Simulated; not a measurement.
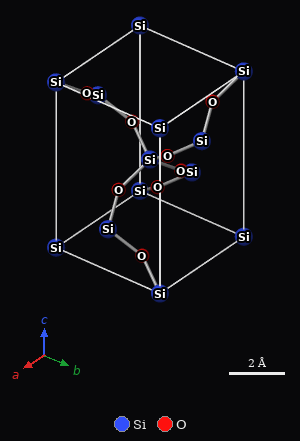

Phonons of solid SiO2, space group I-42d (No. 122), at the zone centre. A ball-and-stick model of the conventional cell (2 times the calculation's cell), seen from a free direction. Lengths and directions refer to the drawn axes.

Level of theory: DFT LDA, scalar-relativistic, plane waves, PAW.

Input file:
```yaml
crystal:
  lattice:
    - [-2.4632701762, 2.4632701762, 3.6420760746]
    - [2.4632701762, -2.4632701762, 3.6420760746]
    - [2.4632701762, 2.4632701762, -3.6420760746]
  atoms:
    - { symbol: Si, position: [0.0, 0.0, 0.0] }
    - { symbol: Si, position: [0.75, 0.25, 0.5] }
    - { symbol: O, position: [0.9741962338, 0.625, 0.8491962338] }
    - { symbol: O, position: [0.375, 0.2241962338, 0.3491962338] }
    - { symbol: O, position: [0.7758037662, 0.125, 0.1508037662] }
    - { symbol: O, position: [0.875, 0.0258037662, 0.6508037662] }
basis:
  ecutwfc: 420
kpoints:
  mp_grid: { grid: [8, 8, 8] }
hamiltonian:
  xc: lda
scf:
  occupations: { method: fixed }
output:
  eigenvalues: true
phonons:
  method: dfpt
  dielectric: true
  rigid_motions: translations
  eigenvectors: true
```

Run as
```bash
dft run input.yaml --threads 2 --pin off --max-ram 6144MiB --backend cpu --events-out ev --progress --plain --runs-dir out
```

Frequencies are those without the non-analytic (LO–TO) term.

### List the optical modes.

The calculation's cell holds 6 atoms, so there are 15 optical modes, in 11 levels. The optical modes span 4E + A₁ + 2A₂ + 2B₁ + 2B₂. No level is unstable.

| level | symmetry | frequency (cm⁻¹) | activity |
| --- | --- | --- | --- |
| 1 | E | 136 | infrared- and Raman-active |
| 2 | A₁ | 333 | Raman-active |
| 3 | A₂ | 358 | silent |
| 4 | B₁ | 415 | Raman-active |
| 5 | B₂ | 426 | infrared- and Raman-active |
| 6 | E | 447 | infrared- and Raman-active |
| 7 | B₁ | 767 | Raman-active |
| 8 | E | 781 | infrared- and Raman-active |
| 9 | B₂ | 1079 | infrared- and Raman-active |
| 10 | E | 1089 | infrared- and Raman-active |
| 11 | A₂ | 1120 | silent |

The displacement patterns (one member of each degenerate set), 6 of the levels:

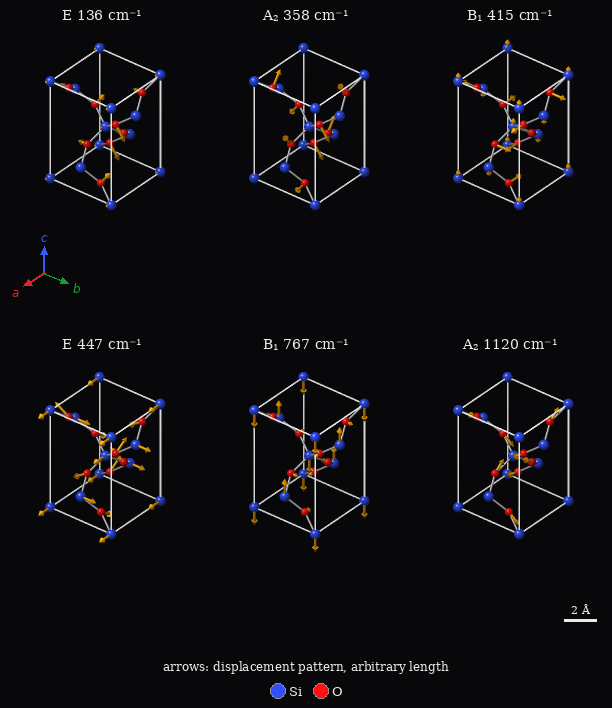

A run of the LDA phonon calculation behind this took 3.8 min (wall time) on 2 threads of Intel Xeon Platinum 8259CL (Skylake/Cascade Lake), with a peak memory of 2.1 GiB. The host was shared with other jobs. The program was a development build.
